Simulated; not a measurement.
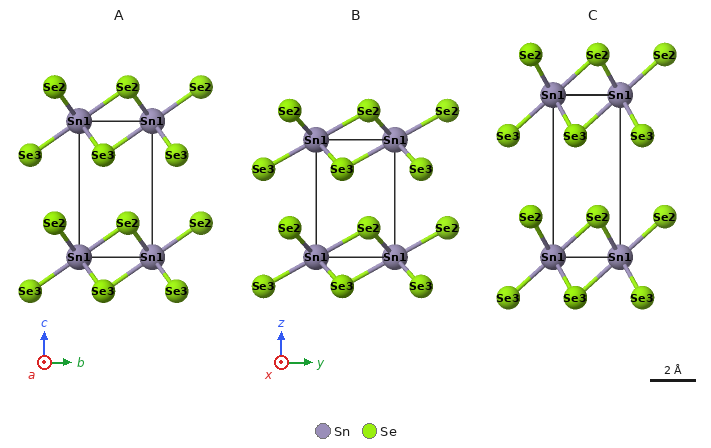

A scan of crystalline SnSe2 (P-3m1): the ratio of the cell's length along z to its lengths across, counted as 1 for the reference, is changed at fixed volume (a c/a path), with the atoms kept at their fractional coordinates. x, y and z are the Cartesian axes of the input. A ball-and-stick model of the cell of the calculation, seen along the a axis.

The calculation used an electronic-structure code, DFT r2SCAN, scalar-relativistic, plane waves, PAW. (plane-wave cutoff 500 eV; k-point mesh 12 × 12 × 6; occupations gaussian; smearing width 0.05 eV; no spin polarisation). Energies (free energies at the smearing named) are counted from the cell as listed in its source, which wasn't relaxed.

### Order these geometries by energy, lowest first.

Lowest first: A (the relative ratio 1.00, 0.0 meV/atom), B (the relative ratio 0.80, 143.5 meV/atom), C (the relative ratio 1.30, 295.2 meV/atom). Over the whole scan: of the computed points the lowest is at the relative ratio 1.00, 0.0 meV/atom. At the ends of the scan the energy is 143.5 meV/atom (0.80) and 295.2 meV/atom (1.30). The unrelaxed reference is under a pressure of 3.3 GPa. The distortion keeps the space group P-3m1. At the relative ratio 1.30 the cell of the drawing goes a 3.811 → 3.492 Å, b 3.811 → 3.492 Å, c 6.137 → 7.310 Å. The band gap on the mesh, 1.01 eV in the reference, closes at 1.30.

Limits of the set-up: layers or molecules are held without a dispersion correction, so any spacing between them is unreliable.

Timing: 9 of the runs behind this (r2SCAN single point; inputs of 3 atoms) took 10 to 14 s of wall time each (median 12 s), on one thread of Intel Xeon 6975P-C (Granite Rapids). Launch command: `dft run input.yaml --threads 1 --pin off --max-ram 2560MiB --backend cpu --events-out ev --progress --plain --runs-dir out`. The hosts were shared, and the program was a development build.
